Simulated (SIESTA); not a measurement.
# A series of single points on PbO₂

System: PbO₂ (Fm-3m, 3 atoms in the cell).
Method: Kohn-Sham DFT of a periodic cell, PBE, PseudoDojo 0.4 standard NC, numerical atomic orbitals, no spin polarisation (SIESTA 5.4.2).

The 7 runs differ only in the geometry, by an even scaling of the cell at fixed fractional positions. The structure derives from a Materials Project entry.

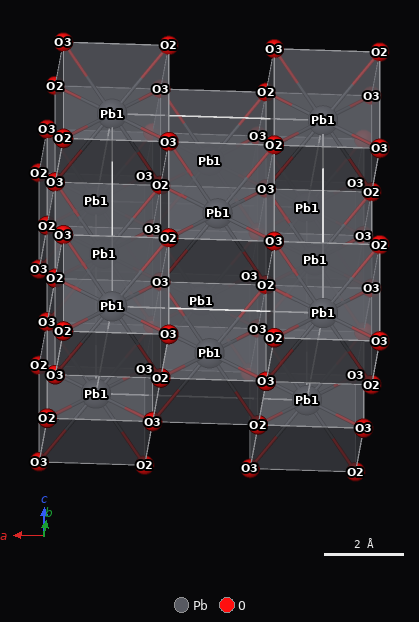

Figure 1. The structure of run 4 (polyhedral view of the cell 4 times as large as that of the calculation, set on its symmetry axes, seen at an oblique angle; polyhedra are completed across the faces of the cell; atoms are numbered from 1 in the order of the input).

## Input of run 4
```
SystemName                      PbO2
SystemLabel                     PbO2
NumberOfSpecies                 2
NumberOfAtoms                   3
%block ChemicalSpeciesLabel
  1  82 Pb
  2   8 O
%endblock ChemicalSpeciesLabel

LatticeConstant                 1.0 Ang
%block LatticeVectors
     0.0000000000     2.7019920000     2.7019920000
     2.7019920000     0.0000000000     2.7019920000
     2.7019920000     2.7019920000     0.0000000000
%endblock LatticeVectors
AtomicCoordinatesFormat         Ang
%block AtomicCoordinatesAndAtomicSpecies
     0.0000000000     0.0000000000     0.0000000000  1
     4.0529880000     4.0529880000     4.0529880000  2
     1.3509960000     1.3509960000     1.3509960000  2
%endblock AtomicCoordinatesAndAtomicSpecies

%block kgrid.MonkhorstPack
    9   0   0  0.0
    0   9   0  0.0
    0   0   9  0.0
%endblock kgrid.MonkhorstPack
XC.Functional                   GGA
XC.Authors                      PBE
PAO.BasisSize                   DZP
PAO.EnergyShift                 0.002 Ry
Mesh.Cutoff                     800 Ry
OccupationFunction              FD
ElectronicTemperature           0.05 eV
MaxSCFIterations                120
SCF.MustConverge                false
SCF.Mixer.Method                Pulay
SCF.Mixer.Weight                0.25
SCF.Mixer.History               8
SCF.DM.Tolerance                5.0e-05
SCF.H.Tolerance                 1.0e-03 eV
WriteForces                     true
Charge.Mulliken                 end
Charge.Hirshfeld                end
Charge.Voronoi                  end
SaveRho                         true
SaveElectrostaticPotential      true
```

Command:
```bash
siesta PbO2.fdf > PbO2.out 2>&1
```

Lattice vectors (Å) and fractional positions of run 4:
```
   0.000000    2.701992    2.701992
   2.701992    0.000000    2.701992
   2.701992    2.701992    0.000000
Pb  0.000000  0.000000  0.000000
O   0.750000  0.750000  0.750000
O   0.250000  0.250000  0.250000
```

Run 3 has the same physical settings and fractional positions; its lattice vectors (Å) are:
```
   0.000000    2.683857    2.683857
   2.683857    0.000000    2.683857
   2.683857    2.683857    0.000000
```

## Results, with one run withheld

```csv
run,volume per atom (Å³),"free energy per atom, from the lowest run given (meV)",pressure (GPa)
1,12.362,50.73,15.03
2,12.625,29.32,11.00
3,12.888,?,?
4,13.151,4.96,4.29
5,13.414,0.26,1.47
6,13.677,0.00,−1.08
7,13.940,3.48,−3.29
```

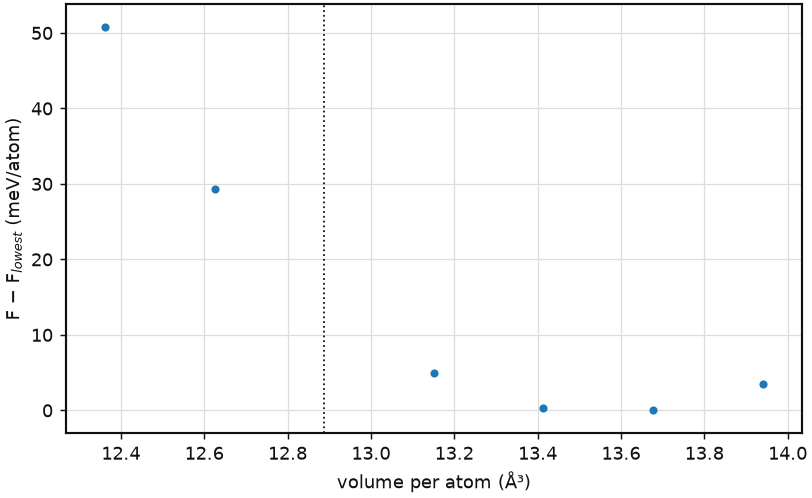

Figure 2. Free energy per atom of the runs given; the dotted line marks run 3.

What should run 3 give?

A cubic polynomial in V^(−2/3) (the Birch–Murnaghan form), fitted to the 6 runs given, misses them by at most 0.07 meV per atom. With x = V^(−2/3) − 0.17927 Å⁻², it reads F = 4.2856 + 2714.8 x + 4.041e+05 x² + 1.9429e+06 x³ (meV per atom). At run 3 it gives 14.35 meV per atom, and the run itself gives 14.41. The slope of the fit gives a pressure −dF/dV of 7.38 GPa there, and the run prints 7.30 GPa. The two needn't agree exactly: the fit is approximate, and the printed stress carries an error of its own. The fit has its minimum at 13.564 Å³ per atom, where V d²F/dV² gives 125 GPa: the bulk modulus at this level, since symmetry fixes the shape and the positions.

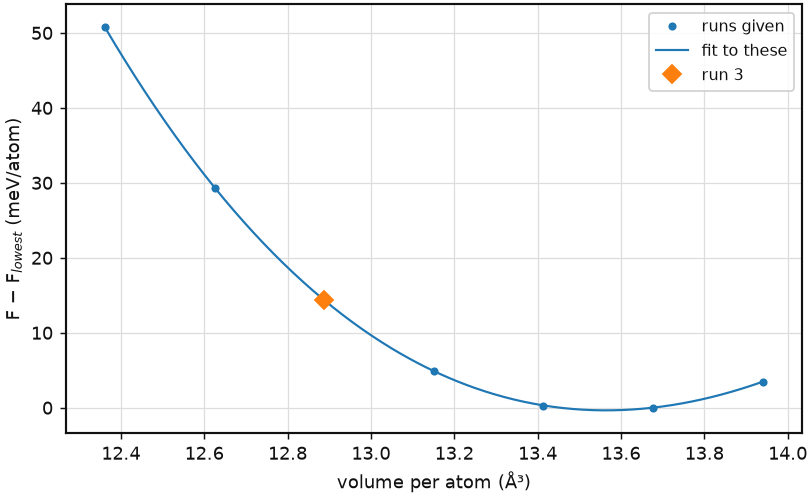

Figure 3. The fit and the withheld run.

## Some lines of the output (run 3)
```
[...]
outcell: Cell volume (Ang**3)        :     38.6641
stepf: Fermi-Dirac step function
siesta: Etot    =     -2807.235995
siesta: FreeEng =     -2807.236785
        iscf     Eharris(eV)        E_KS(eV)     FreeEng(eV)     dDmax    Ef(eV) dHmax(eV)
siesta: E_KS(eV) =            -2812.0905
siesta: E_KS - E_eggbox =     -2812.0905
siesta: Etot    =     -2812.090451
siesta: FreeEng =     -2812.096674
siesta:         Fermi =      -6.825989
siesta: Cell volume =         38.664130 Ang**3
    Orbital volume contribution        =           2.414371 eV
```

Notes: Spin–orbit coupling is left out, which matters for Pb. With a small basis of atomic orbitals these values can differ much from converged plane-wave results.

Time and hardware: 7 timed runs behind this (PBE single point; inputs of 3 atoms) took 48 to 65 s of wall time each (median 58 s), on one thread of Arm Neoverse V2. The hosts were shared with other jobs.
